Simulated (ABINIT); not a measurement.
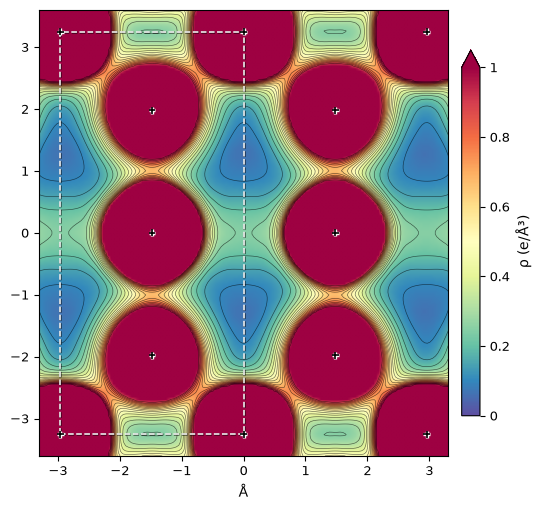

The valence pseudo-density on a plane through atoms (crosses mark nuclei in the plane).

Level of theory: Kohn-Sham DFT of a periodic cell, LDA, JTH PAW LDA v2.0 in ABINIT 10.8.3.

Candidates:
A. TiO$_{2}$, a = 4.60 Å, b = 4.60 Å, c = 2.96 Å, α = 90.00°, β = 90.00°, γ = 90.00°. Space group P4₂/mnm; a cell that goes back to a database of computed crystals (as listed there, or changed since), not necessarily the ambient phase; computed pressure about −8 GPa in this cell.
B. GaSb, a = 6.12 Å, b = 6.12 Å, c = 6.12 Å, α = 90.00°, β = 90.00°, γ = 90.00°. Space group F-43m; computed pressure about −2 GPa in this cell.
C. SnSe$_{2}$, a = 3.81 Å, b = 3.81 Å, c = 6.14 Å, α = 90.00°, β = 90.00°, γ = 120.00°. Space group P-3m1; not relaxed (largest force 0.5 eV/Å).

Question: Which system is this?

Answer: Candidate A: TiO$_{2}$ on the (110) plane of the conventional cell, which holds Ti and O. Ti–O (1.95 Å): the density is about 0.74 e/Å³ at the midpoint.

Cost: 3 timed runs behind this (LDA single point; inputs of 2 to 6 atoms) needed 27 to 47 s of wall time each, on one thread of Arm Neoverse V2. Launch command: `abinit run.abi > log 2>&1`. The hosts were shared with other jobs.
